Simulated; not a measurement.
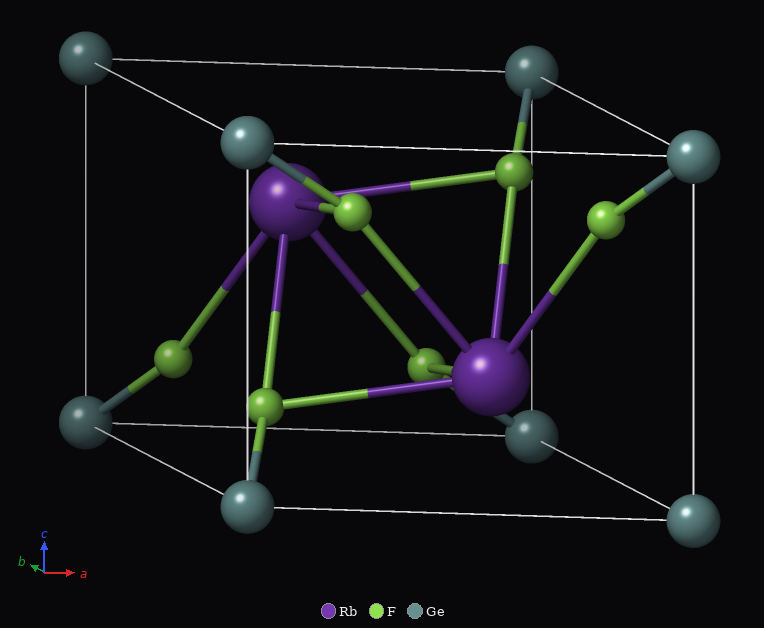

The crystal in a ball-and-stick representation, seen slightly off an axis. The edges of the conventional unit cell are marked. Cell: a = 5.89 Å, b = 5.89 Å, c = 4.85 Å, α = 90.00°, β = 90.00°, γ = 120.00°.

Provenance: a structure as deposited in the Crystallography Open Database, scaled to 103.8 % of the listed volume; not relaxed. It was the input of a calculation with the program.

Notes on the structure:

Answer. It has the composition Rb2GeF6. The lattice is primitive hexagonal and the space group P-3m1 (No. 164). The cell holds 9 atoms (2 Rb, 1 Ge, 6 F), Z = 1. The coordination shell of Rb holds twelve F at about 3.0 to 3.2 Å. The neighbours of F are four Rb and one Ge in a distorted square pyramidal arrangement (about 3.0 to 3.2 Å to Rb, 1.8 Å to Ge). About every Ge there are six F in an octahedral arrangement at about 1.8 Å. With all bonds counted the structure is a three-dimensional framework. Leaving out the bonds to Rb, what remains is separate GeF6 groups.

Method used: DFT, PAW plane waves, PBE. It ran with an energy cutoff of 420 eV, k-grid 5×5×5, Gaussian smearing of 0.033 eV, no spin polarisation.

What does the calculation say: metal or gapped?

Answer. An insulator at this level, with a gap of 6.36 eV on the k-mesh.

What charge does Bader's analysis assign to each element?

Answer. Rb +0.92 e; Ge +2.70 e; F -0.76 e.

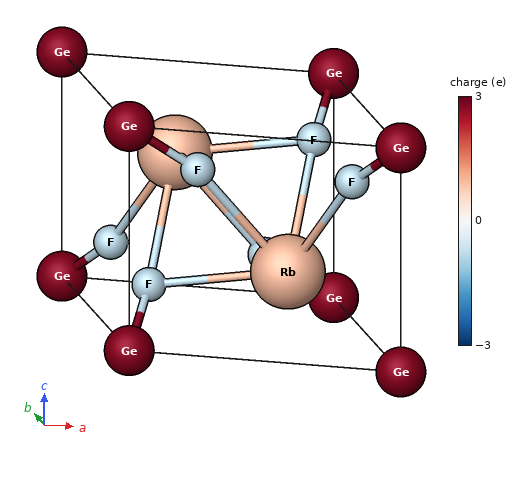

The atoms coloured by those charges. The run's cell of 9 atoms is drawn.

Is this an equilibrium geometry for the method given?

Answer. No. The largest force is 0.94 eV/Å, on F. The pressure is 4.5 GPa, so the cell would expand.

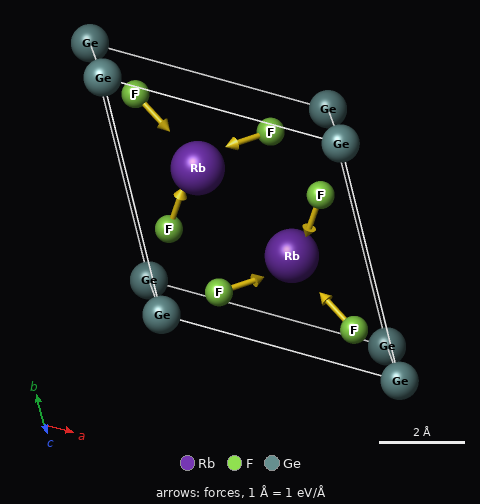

The forces as arrows. The run's cell of 9 atoms is drawn.

Time and hardware: the run behind this (9 atoms in its input) needed 63 s of wall time on one thread (processor not recorded). The program was a development build.
